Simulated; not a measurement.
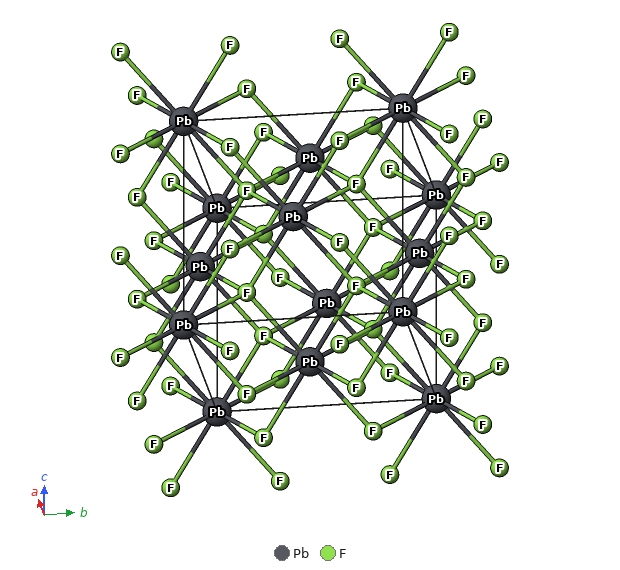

System PbF₂ (space group Fm-3m, No. 225); source of the atomic positions: a calculation's input that goes back to an entry of the Crystallography Open Database (an earlier step may have relaxed or displaced it).

Bonds are taken as F–Pb below 2.9 Å. Simplification: prune 0- and 1-connected atoms, fold 2-connected ones into links.

What kind of net remains, and which atoms are its nodes?

Answer. A binodal (4,8)-connected, three-periodic net: F is a 4-connected node; Pb is an 8-connected node, in the ratio 2:1.

Does the net have a name?

Answer. It is the flu net, known from fluorite.

Is the net interpenetrated?

Answer. It is a single net, without interpenetration.

Give the first five terms of the coordination sequence (nodes one, two, three … edges away).

Answer. F: 4, 22, 24, 82, 64; Pb: 8, 12, 48, 42, 128.

How many nodes does the smallest cycle have?

Answer. Four.

Cost: a run of the r2SCAN single point behind this (3 atoms in its input) took 4.9 s of wall time on one thread of Arm Neoverse V1, with a peak memory of 0.45 GiB. The host was shared, so the time is rough. The program was a development build.
